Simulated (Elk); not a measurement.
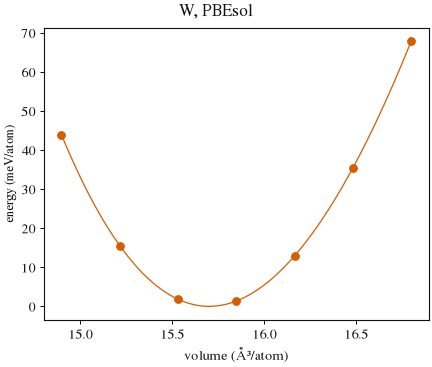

Energy against volume for W, space group Im-3m (No. 229).

A third-order Birch–Murnaghan fit gives V0 = 15.70 Å³/atom, B0 = 315 GPa and B′ = 3.8. The energy is 43.93 meV/atom at volume 14.90 Å³/atom and 67.89 meV/atom at 16.80 Å³/atom; the lowest computed point is at volume 15.85 Å³/atom (1.38 meV/atom), and no other minimum shows.

How it was computed, with Elk 11.2.3 (patched build): all-electron LAPW DFT, no spin polarisation; energies at scaled volumes of the given cell, shape and fractions fixed, counted from the fit's minimum, third-order Birch-Murnaghan fit. Level: PBEsol.

```csv
setting,value
k mesh,12×12×12
occupations,Fermi–Dirac
smearing width,0.05 eV
potentials,APW+lo converged
program settings,rgkmax 10
```

Cell as given: a = 2.741 Å, b = 2.741 Å, c = 2.741 Å, α = 109.47°, β = 109.47°, γ = 109.47°; 1 atom.

Input file:
```
tasks
  0

xctype
  22

rgkmax
  10.0

gmaxvr
  20.0

lmaxapw
  10

lmaxo
  8

nrmtscf
  1.5

nxlo
  2

lorbcnd
  .true.

nempty
  8

epspot
  1e-06

epsengy
  1e-05

maxscl
  120

stype
  3

swidth
  0.001837466

tforce
  .true.

sppath
  './'

avec
  -2.99019868467 2.99019868467 2.99019868467
  2.99019868467 -2.99019868467 2.99019868467
  2.99019868467 2.99019868467 -2.99019868467

atoms
  1
  'W.in'
  1
  0.0000000000 0.0000000000 0.0000000000   0.000 0.000 0.000

ngridk
  12 12 12
```

Command:
```bash
OMP_NUM_THREADS=4 elk
```

The PBEsol equation of state behind this needed 94 s on 4 threads of Arm Neoverse V2. The host was shared with other jobs, which can slow a run.
